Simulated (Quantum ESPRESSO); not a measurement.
## Fields calculation of Co (part 1 of 2)

System: Co (P6₃/mmc, 2 atoms in the cell).
Method: Kohn-Sham DFT of a periodic cell, revPBE, DFT+U, PseudoDojo 0.5 SR PBE standard, spin-polarised (Quantum ESPRESSO 7.5).

The structure derives from a Materials Project entry. Some settings of this run were made unusual or wrong on purpose. The geometry was changed: volume scaled by 0.92.

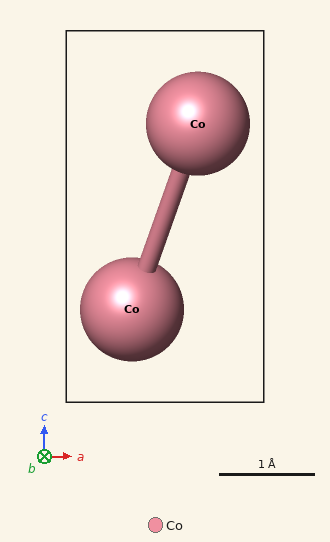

The input geometry (ball-and-stick view of the cell of the calculation, along the b axis). Near neighbours in the crystal (not all of them lie inside the picture): Co has 12 Co at 2.40 Å.

Input
```
&CONTROL
  calculation = 'scf'
  prefix = 'pwscf'
  outdir = './tmp'
  pseudo_dir = './pseudo'
  tprnfor = .true.
  tstress = .true.
  disk_io = 'low'
/
&SYSTEM
  ibrav = 0
  nat = 2
  ntyp = 1
  ecutwfc = 96
  nbnd = 28
  input_dft = 'revpbe'
  occupations = 'smearing'
  smearing = 'fd'
  degauss = 0.00367493
  nspin = 2
  starting_magnetization(1) = 0.1176
  starting_ns_eigenvalue(1,1,1) = 1
  starting_ns_eigenvalue(2,1,1) = 1
  starting_ns_eigenvalue(3,1,1) = 1
  starting_ns_eigenvalue(4,1,1) = 1
  starting_ns_eigenvalue(5,1,1) = 1
  starting_ns_eigenvalue(1,2,1) = 1
  starting_ns_eigenvalue(2,2,1) = 1
  starting_ns_eigenvalue(3,2,1) = 0
  starting_ns_eigenvalue(4,2,1) = 0
  starting_ns_eigenvalue(5,2,1) = 0
  nosym = .true.
/
&ELECTRONS
  conv_thr = 4d-10
  electron_maxstep = 50
  mixing_beta = 0.3
/
ATOMIC_SPECIES
Co    58.9332 Co.upf
CELL_PARAMETERS angstrom
   2.4042394843    0.0000000000    0.0000000000
  -1.2021197421    2.0821324701    0.0000000000
   0.0000000000    0.0000000000    3.9109198008
ATOMIC_POSITIONS crystal
Co     0.6666666667    0.3333333333    0.7500000000
Co     0.3333333333    0.6666666667    0.2500000000
HUBBARD {atomic}
U Co-3d 1.0
```

Machine: 1 thread of Arm Neoverse V1, 24 GiB of memory available, shared host.

Launched with:
```bash
OMP_NUM_THREADS=1 pw.x -in pw.in > pw.out
```

Output
```
This program is part of the open-source Quantum ESPRESSO suite
     for quantum simulation of materials; please cite
         "P. Giannozzi et al., J. Phys.:Condens. Matter 21 395502 (2009);
         "P. Giannozzi et al., J. Phys.:Condens. Matter 29 465901 (2017);
         "P. Giannozzi et al., J. Chem. Phys. 152 154105 (2020);
          URL
     in publications or presentations arising from this work. More details at

     IMPORTANT: XC functional enforced from input :
     Exchange-correlation= REVPBE
                           (   1   4   4   4   0   0   0)
     Any further DFT definition will be discarded
     Please, verify this is what you really want

     gamma-point specific algorithms are used

     G-vector sticks info
     --------------------
     sticks:   dense  smooth     PW     G-vecs:    dense   smooth      PW
     Sum         547     547    139                16757    16757    2093

     Using Slab Decomposition

     bravais-lattice index     =            0
     lattice parameter (alat)  =       4.5434  a.u.
     unit-cell volume          =     132.1179 (a.u.)^3
     number of atoms/cell      =            2
     number of atomic types    =            1
     number of electrons       =        34.00
     number of Kohn-Sham states=           28
     kinetic-energy cutoff     =      96.0000  Ry
     charge density cutoff     =     384.0000  Ry
     scf convergence threshold =      4.0E-10
     mixing beta               =       0.3000
     number of iterations used =            8  plain     mixing
     Exchange-correlation= REVPBE
                           (   1   4   4   4   0   0   0)
     Hubbard projectors: atomic
     Hubbard parameters of DFT+U (Dudarev formulation) in eV:
     U(Co-3d) =  1.0000

     Internal variables: lda_plus_u =T, lda_plus_u_kind = 0

     Internal variables: orbital_resolved =F, hub_pot_fix =F, apply_U = F

     celldm(1)=   4.543354  celldm(2)=   0.000000  celldm(3)=   0.000000
     celldm(4)=   0.000000  celldm(5)=   0.000000  celldm(6)=   0.000000

     crystal axes: (cart. coord. in units of alat)
               a(1) = (   1.000000   0.000000   0.000000 )
               a(2) = (  -0.500000   0.866025   0.000000 )
               a(3) = (   0.000000   0.000000   1.626676 )

     reciprocal axes: (cart. coord. in units 2 pi/alat)
               b(1) = (  1.000000  0.577350 -0.000000 )
               b(2) = (  0.000000  1.154701  0.000000 )
               b(3) = (  0.000000 -0.000000  0.614750 )

     PseudoPot. # 1 for Co read from file:
     Co.upf
     Pseudo is Norm-conserving + core correction, Zval = 17.0
     Generated using ONCVPSP code by D. R. Hamann
     Using radial grid of 1388 points,  6 beta functions with:
                l(1) =   0
                l(2) =   0
                l(3) =   1
                l(4) =   1
                l(5) =   2
                l(6) =   2

     atomic species   valence    mass     pseudopotential
     Co               17.00    58.93320     Co( 1.00)

     Starting magnetic structure
     atomic species   magnetization
     Co              0.118

     No symmetry found

   Cartesian axes

     site n.     atom                  positions (alat units)
         1        Co     tau(   1) = (   0.5000000   0.2886751   1.2200074  )
         2        Co     tau(   2) = (  -0.0000000   0.5773503   0.4066691  )

     number of k points=     1  Fermi-Dirac smearing, width (Ry)=  0.0037
                       cart. coord. in units 2pi/alat
        k(    1) = (   0.0000000   0.0000000   0.0000000), wk =   1.0000000

     Dense  grid:     8379 G-vectors     FFT dimensions: (  30,  30,  48)

     Generating pointlists ...
     new r_m :   0.4114 (alat units)  1.8693 (a.u.) for type    1

     Initial potential from superposition of free atoms

     starting charge      33.9994, renormalised to      34.0000

     STARTING HUBBARD OCCUPATIONS:

     =================== HUBBARD OCCUPATIONS ===================
     ------------------------ ATOM    1 ------------------------
     Tr[ns(  1)] (up, down, total) =   5.00000  2.00000  7.00000
     Atomic magnetic moment for atom   1 =   3.00000
     SPIN  1
     eigenvalues:
       1.000  1.000  1.000  1.000  1.000
     eigenvectors (columns):
       1.000  0.000  0.000  0.000  0.000
       0.000  1.000  0.000  0.000  0.000
       0.000  0.000  1.000  0.000  0.000
       0.000  0.000  0.000  1.000  0.000
       0.000  0.000  0.000  0.000  1.000
     occupation matrix ns (before diag.):
       1.000  0.000  0.000  0.000  0.000
       0.000  1.000  0.000  0.000  0.000
       0.000  0.000  1.000  0.000  0.000
       0.000  0.000  0.000  1.000  0.000
       0.000  0.000  0.000  0.000  1.000
     SPIN  2
     eigenvalues:
       0.400  0.400  0.400  0.400  0.400
     eigenvectors (columns):
       1.000  0.000  0.000  0.000  0.000
       0.000  1.000  0.000  0.000  0.000
       0.000  0.000  1.000  0.000  0.000
       0.000  0.000  0.000  1.000  0.000
       0.000  0.000  0.000  0.000  1.000
     occupation matrix ns (before diag.):
       0.400  0.000  0.000  0.000  0.000
       0.000  0.400  0.000  0.000  0.000
       0.000  0.000  0.400  0.000  0.000
       0.000  0.000  0.000  0.400  0.000
       0.000  0.000  0.000  0.000  0.400
     ------------------------ ATOM    2 ------------------------
     Tr[ns(  2)] (up, down, total) =   5.00000  2.00000  7.00000
     Atomic magnetic moment for atom   2 =   3.00000
     SPIN  1
     eigenvalues:
       1.000  1.000  1.000  1.000  1.000
     eigenvectors (columns):
       1.000  0.000  0.000  0.000  0.000
       0.000  1.000  0.000  0.000  0.000
       0.000  0.000  1.000  0.000  0.000
       0.000  0.000  0.000  1.000  0.000
       0.000  0.000  0.000  0.000  1.000
     occupation matrix ns (before diag.):
       1.000  0.000  0.000  0.000  0.000
       0.000  1.000  0.000  0.000  0.000
       0.000  0.000  1.000  0.000  0.000
       0.000  0.000  0.000  1.000  0.000
       0.000  0.000  0.000  0.000  1.000
     SPIN  2
     eigenvalues:
       0.400  0.400  0.400  0.400  0.400
     eigenvectors (columns):
       1.000  0.000  0.000  0.000  0.000
       0.000  1.000  0.000  0.000  0.000
       0.000  0.000  1.000  0.000  0.000
       0.000  0.000  0.000  1.000  0.000
       0.000  0.000  0.000  0.000  1.000
     occupation matrix ns (before diag.):
       0.400  0.000  0.000  0.000  0.000
       0.000  0.400  0.000  0.000  0.000
       0.000  0.000  0.400  0.000  0.000
       0.000  0.000  0.000  0.400  0.000
       0.000  0.000  0.000  0.000  0.400

     Number of occupied Hubbard levels =   14.0000

     Atomic wfc used for Hubbard projectors are NOT orthogonalized

     Starting wfcs are   20 randomized atomic wfcs +    8 random wfcs

     Self-consistent Calculation

     iteration #  1     ecut=    96.00 Ry     beta= 0.30
     Davidson diagonalization with overlap
     ethr =  1.00E-02,  avg # of iterations =  5.5

     =================== HUBBARD OCCUPATIONS ===================
     ------------------------ ATOM    1 ------------------------
     Tr[ns(  1)] (up, down, total) =   4.89574  2.55571  7.45145
     Atomic magnetic moment for atom   1 =   2.34004
     SPIN  1
     eigenvalues:
       0.916  0.916  0.990  0.990  1.084
     eigenvectors (columns):
      -0.000 -0.000  0.000 -0.000  1.000
       0.111 -0.994  0.000 -0.000 -0.000
       0.994  0.111  0.000  0.000  0.000
      -0.000  0.000  0.989 -0.150 -0.000
       0.000  0.000 -0.150 -0.989  0.000
     occupation matrix ns (before diag.):
       1.084 -0.000  0.000 -0.000  0.000
      -0.000  0.916 -0.000  0.000  0.000
       0.000 -0.000  0.916  0.000 -0.000
      -0.000  0.000  0.000  0.990  0.000
       0.000  0.000 -0.000  0.000  0.990
     SPIN  2
     eigenvalues:
       0.000  0.000  0.745  0.745  1.066
     eigenvectors (columns):
      -0.000 -0.000  0.000 -0.000  1.000
      -0.986  0.168 -0.000 -0.000 -0.000
      -0.168 -0.986  0.000 -0.000 -0.000
       0.000 -0.000 -0.947 -0.321  0.000
      -0.000 -0.000 -0.321  0.947  0.000
     occupation matrix ns (before diag.):
       1.066 -0.000 -0.000  0.000  0.000
      -0.000  0.000 -0.000  0.000 -0.000
      -0.000 -0.000  0.000  0.000 -0.000
       0.000  0.000  0.000  0.745 -0.000
       0.000 -0.000 -0.000 -0.000  0.745
     ------------------------ ATOM    2 ------------------------
     Tr[ns(  2)] (up, down, total) =   4.89576  2.55565  7.45141
     Atomic magnetic moment for atom   2 =   2.34011
     SPIN  1
     eigenvalues:
       0.916  0.916  0.990  0.990  1.084
     eigenvectors (columns):
       0.000  0.000  0.000 -0.000 -1.000
       0.373 -0.928 -0.000 -0.000 -0.000
       0.928  0.373 -0.000  0.000  0.000
       0.000 -0.000  0.996 -0.094  0.000
       0.000  0.000 -0.094 -0.996  0.000
     occupation matrix ns (before diag.):
       1.084  0.000 -0.000 -0.000 -0.000
       0.000  0.916 -0.000 -0.000  0.000
      -0.000 -0.000  0.916 -0.000 -0.000
      -0.000 -0.000 -0.000  0.990  0.000
      -0.000  0.000 -0.000  0.000  0.990
     SPIN  2
     eigenvalues:
       0.000  0.000  0.745  0.745  1.066
     eigenvectors (columns):
      -0.000 -0.000 -0.000  0.000  1.000
      -0.986 -0.168 -0.000 -0.000 -0.000
      -0.168  0.986  0.000 -0.000  0.000
       0.000  0.000 -0.998 -0.057  0.000
       0.000 -0.000  0.057 -0.998  0.000
     occupation matrix ns (before diag.):
       1.066 -0.000  0.000  0.000  0.000
      -0.000  0.000 -0.000  0.000  0.000
       0.000 -0.000  0.000 -0.000  0.000
       0.000  0.000 -0.000  0.745  0.000
       0.000  0.000  0.000  0.000  0.745

     Number of occupied Hubbard levels =   14.9029

     WARNING!!! Modifying starting ns matrices according to input values

     =================== HUBBARD OCCUPATIONS ===================
     ------------------------ ATOM    1 ------------------------
     Tr[ns(  1)] (up, down, total) =   5.00000  2.00000  7.00000
     Atomic magnetic moment for atom   1 =   3.00000
     SPIN  1
     eigenvalues:
       1.000  1.000  1.000  1.000  1.000
     eigenvectors (columns):
      -0.285  0.367  0.282  0.838 -0.052
       0.053  0.872 -0.434 -0.218 -0.000
       0.890  0.173  0.412  0.088 -0.000
      -0.350  0.272  0.746 -0.483  0.116
       0.026 -0.012 -0.072  0.100  0.992
     occupation matrix ns (before diag.):
       1.000 -0.000 -0.000 -0.000 -0.000
      -0.000  1.000  0.000 -0.000 -0.000
      -0.000  0.000  1.000  0.000 -0.000
      -0.000 -0.000  0.000  1.000  0.000
      -0.000 -0.000 -0.000  0.000  1.000
     SPIN  2
     eigenvalues:
      -0.000 -0.000  0.000  1.000  1.000
     eigenvectors (columns):
      -0.000  1.000 -0.000  0.000  0.000
       0.000 -0.000  0.000  0.938  0.346
       0.000 -0.000  0.000 -0.346  0.938
       0.000  0.000  1.000 -0.000 -0.000
      -1.000  0.000  0.000  0.000  0.000
     occupation matrix ns (before diag.):
       0.000  0.000  0.000 -0.000  0.000
       0.000  1.000 -0.000 -0.000  0.000
       0.000 -0.000  1.000 -0.000  0.000
      -0.000 -0.000 -0.000  0.000 -0.000
       0.000  0.000  0.000 -0.000  0.000
     ------------------------ ATOM    2 ------------------------
     Tr[ns(  2)] (up, down, total) =   5.00000  2.00000  7.00000
     Atomic magnetic moment for atom   2 =   3.00000
     SPIN  1
     eigenvalues:
       1.000  1.000  1.000  1.000  1.000
     eigenvectors (columns):
       0.213 -0.191 -0.434  0.000 -0.854
       0.836  0.314 -0.331  0.000  0.306
       0.463 -0.067  0.834  0.000 -0.293
       0.206 -0.928 -0.083  0.000  0.301
       0.000  0.000  0.000  1.000 -0.000
     occupation matrix ns (before diag.):
       1.000  0.000 -0.000 -0.000 -0.000
       0.000  1.000 -0.000 -0.000  0.000
```

The Quantum ESPRESSO run behind this (2 atoms in its input) needed 1.9 s (wall time) on one thread of Arm Neoverse V1. The machine was shared with other jobs.
